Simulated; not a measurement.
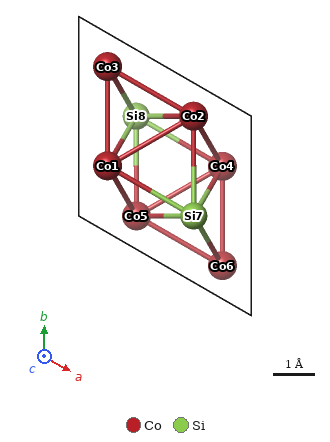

Figure 1. The input geometry of run 1 (ball-and-stick view of the cell of the calculation, along the c axis; atoms are numbered from 1 in the order of the input). Near neighbours in the crystal (not all of them lie inside the picture): Co has 8 Co at 2.46 to 2.50 Å and 4 Si at 2.45 to 2.49 Å; Si has 12 Co at 2.45 to 2.49 Å.

**Two runs on Co₃Si**

System: Co₃Si (P6₃/mmc, 8 atoms in the cell).
Method of run 1: DFT PBE, scalar-relativistic, plane waves, PAW, no spin polarisation.

The structure derives from a Materials Project entry. Text and figures count atoms from 1; the logs count them from 0 in places.

## Input, run 1
```yaml
crystal:
  lattice:
    - [4.976470242, 0.0, 0.0]
    - [-2.488235121, 4.3097496507, 0.0]
    - [0.0, 0.0, 3.972794]
  atoms:
    - { symbol: Co, position: [0.167472, 0.334944, 0.75] }
    - { symbol: Co, position: [0.665056, 0.832528, 0.75] }
    - { symbol: Co, position: [0.167472, 0.832528, 0.75] }
    - { symbol: Co, position: [0.832528, 0.665056, 0.25] }
    - { symbol: Co, position: [0.334944, 0.167472, 0.25] }
    - { symbol: Co, position: [0.832528, 0.167472, 0.25] }
    - { symbol: Si, position: [0.66666667, 0.33333333, 0.75] }
    - { symbol: Si, position: [0.33333333, 0.66666667, 0.25] }
basis:
  ecutwfc: 500
  fft_grid_basis: typed
kpoints:
  mp_grid: { grid: [9, 9, 8] }
hamiltonian:
  xc: pbe
  pseudopotentials: { kind: paw }
scf:
  occupations: { method: gaussian, width: 0.05 }
output:
  forces: true
  stress: true
  eigenvalues: true
  bader: true
  write_density: true
  volumetric_format: npy
  elf: true
```

Launched with:
```bash
dft run input.yaml --threads 2 --pin off --max-ram 4096MiB --backend cpu --events-out ev --progress --plain --runs-dir out
```

Hardware: 2 threads of Intel Xeon @ 2.50GHz (Skylake/Cascade Lake), 32 GiB of memory available, shared host.

## Output, shortened to warnings, some set-up lines, iterations and results (run 1)
```
Basis set: ecut = 500 eV, 2169 PW (Γ), exchange–correlation on 80×80×60 points (8 copies of the dense FFT grid, shifted against one another)
Symmetry: 24 space group operations
k-points: 60 of 648
Initial density: superposition of atomic densities (neutral atoms: chi_scale 0, normalization atom), corrected by the library's trained network
[...]
SCF iter   1: F=—  HF=-32030.660351 eV  |F-HF|=—  |Δ(HF+E_count)|=         —  Δρ=9.96e-3  dr2=2.97e-2  ethr=1.77e-3  ⟨swp⟩=6.0  Hψ=14161  notcnv=0  defer=3
SCF iter   2: F=—  HF=-32030.656485 eV  |F-HF|=—  |Δ(HF+E_count)|=   3.87e-3  Δρ=4.08e-3  dr2=4.52e-3  ethr=2.70e-5  ⟨swp⟩=2.0  Hψ=6847  notcnv=0  defer=230
SCF iter   3: F=—  HF=-32030.656217 eV  |F-HF|=—  |Δ(HF+E_count)|=   2.68e-4  Δρ=1.11e-3  dr2=5.37e-4  ethr=4.11e-6  ⟨swp⟩=1.0  Hψ=3730  notcnv=0  defer=230
SCF iter   4: F=—  HF=-32030.656214 eV  |F-HF|=—  |Δ(HF+E_count)|=   3.21e-6  Δρ=2.70e-4  dr2=3.77e-5  ethr=4.88e-7  ⟨swp⟩=2.1  Hψ=5126  notcnv=0  defer=230
SCF iter   5: F=—  HF=-32030.656085 eV  |F-HF|=—  |Δ(HF+E_count)|=   1.29e-4  Δρ=7.60e-5  dr2=1.75e-6  ethr=3.43e-8  ⟨swp⟩=2.0  Hψ=5560  notcnv=0  defer=230
SCF iter   6: F=—  HF=-32030.656084 eV  |F-HF|=—  |Δ(HF+E_count)|=   6.94e-7  Δρ=2.10e-5  dr2=1.33e-7  ethr=1.59e-9  ⟨swp⟩=2.0  Hψ=5919  notcnv=0  defer=230
SCF iter   7: F=-32030.656085 eV  HF=-32030.656085 eV  |F-HF|=1.74e-8  |Δ(HF+E_count)|=   1.20e-7  Δρ=1.29e-5  dr2=7.56e-8  ethr=9.09e-11  ⟨swp⟩=8.6  Hψ=16270  notcnv=0
SCF 1 converged in 7 iterations: F = -32030.656085 eV  dr2 = 7.56e-8
SCF converged after 7 iterations
Free energy (F): -32030.656085 eV
Harris-Foulkes:  -32030.656085 eV  (|F-HF|=1.74e-8)
Internal energy: -32030.641135 eV  (E = F + TS)
E sigma→0 (E₀):  -32030.648610 eV
Entropy (-TS):   -0.014950 eV (-1.869 meV/atom)
Fermi energy:    17.949066 eV
--- Per-component energies (eV) ---
  E_band       = -1428.960084
  E_kinetic    = 2824.207844
  E_local      = -19209.145592  (includes V_loc(G=0)·N_el)
  E_nonlocal   = 2777.592284
  E_hartree    = 8229.614523
  E_xc         = -1071.609700
  E_vxc        = -1334.685946  (∫ρ·V_xc dr)
  E_paw        = -10120.483048  (= ΣΔE_a)
  E_vpaw       = -2946.196065  (= ΣTr[D̂ρ^β])
  E_aug_tail   = 0.000219  (compensation charges beyond the density's cutoff)
  E_ewald      = -15460.817665
  E_smearing   = -0.014950  (= −TS)
  E_closure    = 0.000000  (closes the sum)
  Σ components = -32030.656085   (vs F -32030.656085, Δ=0.00e0)
--- Forces (eV/Å), atoms counted from 1 ---
  atom   1  Co     0.00000000    -0.15551382    -0.00000000
  atom   2  Co     0.13467891     0.07775691     0.00000000
  atom   3  Co    -0.13467891     0.07775691     0.00000000
  atom   4  Co    -0.00000000     0.15551382     0.00000000
  atom   5  Co    -0.13467891    -0.07775691    -0.00000000
  atom   6  Co     0.13467891    -0.07775691    -0.00000000
  atom   7  Si     0.00000000     0.00000000    -0.00000000
  atom   8  Si    -0.00000000    -0.00000000     0.00000000
  max |Σ_I F_I| component: 8.33e-17 eV/Å
--- Stress (GPa, compression-positive) ---
       -3.957733      -0.000000       0.000000
       -0.000000      -3.957733       0.000000
        0.000000       0.000000      -4.278488
  P = ⅓ Tr σ = -4.0647 GPa (-40.647 kbar)
--- Bader charges: 8 sites ---
  site symbol  charge [e]  shift [e]
     0     Co     -0.1133     0.0001
     1     Co     -0.1133     0.0001
     2     Co     -0.1133     0.0001
     3     Co     -0.1133     0.0001
     4     Co     -0.1133     0.0001
     5     Co     -0.1133     0.0001
     6     Si      0.3400     0.0003
     7     Si      0.3400     0.0003
  estimated error of the sums over rays = 4.7e-4 e
```

Run 2 used a changed input.

## The two runs side by side

```csv
quantity,run 1,run 2
outcome,converged,converged
free energy per atom (eV),−4003.8320,−4004.2802
"energy per atom, smearing taken to zero (eV)",−4003.8311,−4004.2793
gap on the mesh (eV),0.00,0.00
pressure (GPa),−4.06,−1.83
largest force (eV/Å),0.156,0.165
SCF iterations,7,8
irreducible k-points,60,60
plane waves at Γ,2169,2169
wall time (shared host),62 s,60 s
```

Which change of the input explains these differences?

The change (lines with − go, lines with + come):
```diff
+total_charge: 0.2
-  elf: true
```

The total energies belong to different systems, so their difference says nothing on which is more stable or more accurate. The pressure goes from −4.06 to −1.83 GPa. A charged cell is computed with a uniform neutralising background, so its energy and pressure depend on the cell and aren't those of a real crystal. The SCF takes 8 iterations against 7.

## Output, shortened to warnings, some set-up lines, iterations and results (run 2)
```
Basis set: ecut = 500 eV, 2169 PW (Γ), exchange–correlation on 80×80×60 points (8 copies of the dense FFT grid, shifted against one another)
Symmetry: 24 space group operations
k-points: 60 of 648
Initial density: superposition of atomic densities (neutral atoms scaled as one to the charged cell's electrons: chi_scale 0, normalization atom), corrected by the library's trained network
[...]
SCF iter   1: F=—  HF=-32034.318263 eV  |F-HF|=—  |Δ(HF+E_count)|=         —  Δρ=3.07e-2  dr2=5.33e-1  ethr=1.77e-3  ⟨swp⟩=6.0  Hψ=14171  notcnv=0  defer=2
SCF iter   2: F=—  HF=-32034.247748 eV  |F-HF|=—  |Δ(HF+E_count)|=   7.05e-2  Δρ=7.89e-3  dr2=5.14e-2  ethr=4.85e-4  ⟨swp⟩=2.0  Hψ=5013  notcnv=0  defer=230
SCF iter   3: F=—  HF=-32034.240434 eV  |F-HF|=—  |Δ(HF+E_count)|=   7.31e-3  Δρ=2.34e-3  dr2=6.44e-3  ethr=4.68e-5  ⟨swp⟩=2.0  Hψ=5713  notcnv=0  defer=230
SCF iter   4: F=—  HF=-32034.241547 eV  |F-HF|=—  |Δ(HF+E_count)|=   1.11e-3  Δρ=1.41e-3  dr2=1.08e-3  ethr=5.86e-6  ⟨swp⟩=2.0  Hψ=6009  notcnv=0  defer=230
SCF iter   5: F=—  HF=-32034.241388 eV  |F-HF|=—  |Δ(HF+E_count)|=   1.60e-4  Δρ=2.45e-4  dr2=7.85e-5  ethr=9.80e-7  ⟨swp⟩=2.2  Hψ=5168  notcnv=0  defer=230
SCF iter   6: F=—  HF=-32034.241230 eV  |F-HF|=—  |Δ(HF+E_count)|=   1.57e-4  Δρ=1.59e-4  dr2=1.59e-5  ethr=7.15e-8  ⟨swp⟩=2.1  Hψ=5197  notcnv=0  defer=230
SCF iter   7: F=—  HF=-32034.241226 eV  |F-HF|=—  |Δ(HF+E_count)|=   4.34e-6  Δρ=3.15e-5  dr2=5.65e-7  ethr=1.45e-8  ⟨swp⟩=2.0  Hψ=5236  notcnv=0  defer=230
SCF iter   8: F=-32034.241226 eV  HF=-32034.241226 eV  |F-HF|=1.01e-8  |Δ(HF+E_count)|=   1.37e-7  Δρ=5.92e-6  dr2=2.65e-8  ethr=9.11e-11  ⟨swp⟩=8.9  Hψ=16862  notcnv=0
SCF 1 converged in 8 iterations: F = -32034.241226 eV  dr2 = 2.65e-8
SCF converged after 8 iterations
Free energy (F): -32034.241226 eV
Harris-Foulkes:  -32034.241226 eV  (|F-HF|=1.01e-8)
Internal energy: -32034.227345 eV  (E = F + TS)
E sigma→0 (E₀):  -32034.234286 eV
Entropy (-TS):   -0.013881 eV (-1.735 meV/atom)
Fermi energy:    17.901651 eV
--- Per-component energies (eV) ---
  E_band       = -1435.499520
  E_kinetic    = 2819.841224
  E_local      = -19202.983140  (includes V_loc(G=0)·N_el)
  E_nonlocal   = 2772.880651
  E_hartree    = 8223.470203
  E_xc         = -1069.492217
  E_vxc        = -1331.901838  (∫ρ·V_xc dr)
  E_paw        = -10117.126619  (= ΣΔE_a)
  E_vpaw       = -2940.287112  (= ΣTr[D̂ρ^β])
  E_aug_tail   = 0.000219  (compensation charges beyond the density's cutoff)
  E_ewald      = -15460.817665
  E_smearing   = -0.013881  (= −TS)
  E_closure    = -0.000000  (closes the sum)
  E_deformation_potential = 5.533215  (in the stress; not in F)
  Σ components = -32034.241226   (vs F -32034.241226, Δ=0.00e0)
--- Forces (eV/Å), atoms counted from 1 ---
  atom   1  Co     0.00000000    -0.16526173    -0.00000000
  atom   2  Co     0.14312085     0.08263086     0.00000000
  atom   3  Co    -0.14312085     0.08263086     0.00000000
  atom   4  Co    -0.00000000     0.16526173     0.00000000
  atom   5  Co    -0.14312085    -0.08263086    -0.00000000
  atom   6  Co     0.14312085    -0.08263086    -0.00000000
  atom   7  Si     0.00000000     0.00000000    -0.00000000
  atom   8  Si    -0.00000000    -0.00000000     0.00000000
  max |Σ_I F_I| component: 1.04e-17 eV/Å
--- Stress (GPa, compression-positive) ---
       -1.730099      -0.000000       0.000000
       -0.000000      -1.730099       0.000000
        0.000000       0.000000      -2.032994
  P = ⅓ Tr σ = -1.8311 GPa (-18.311 kbar)
--- Bader charges: 8 sites ---
  site symbol  charge [e]  shift [e]
     0     Co     -0.0895     0.0001
     1     Co     -0.0895     0.0001
     2     Co     -0.0895     0.0001
     3     Co     -0.0895     0.0001
     4     Co     -0.0895     0.0001
     5     Co     -0.0895     0.0001
     6     Si      0.3684     0.0003
     7     Si      0.3684     0.0003
  estimated error of the sums over rays = 4.7e-4 e
```

For both runs: The run has no spin polarisation, so a magnetic state may lie lower.
